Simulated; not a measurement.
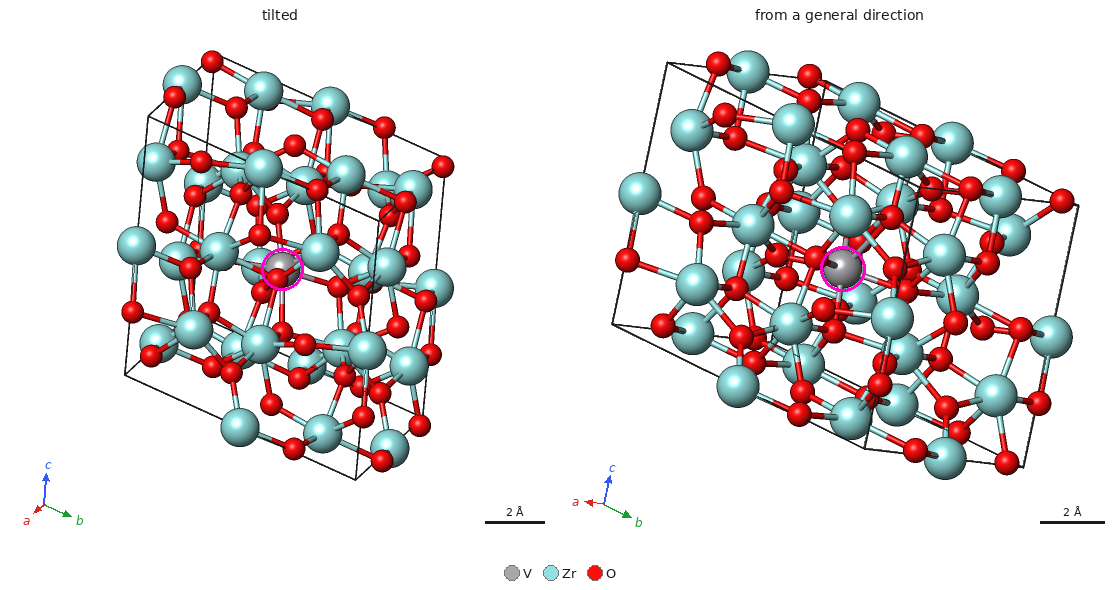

The crystal in a ball-and-stick representation, seen slightly off an axis and from a general direction. The parallelepiped is the supercell. The host is ZrO$_{2}$, in a cell of 48 sites, and the cell carries a charge of -1. A ring marks the defect's site.

> Where does the cell differ from the host, and how?

Vanadium on a zirconium site (a substitutional impurity). It is bonded to seven O at about 2.0 to 2.6 Å. Some metal-metal contacts may not be counted.

Level of theory: DFT PBE, scalar-relativistic, plane waves, PAW. Settings were a kinetic-energy cutoff of 420 eV, a 2×2×2 k-point mesh, Gaussian smearing of 0.01 eV, collinear spins.

> Is the defect spin-polarised?

Yes, a net moment of 2.0 μB per cell in this solution.

The atoms were relaxed in the host's cell with the program, DFT PBE, scalar-relativistic, plane waves, PAW.
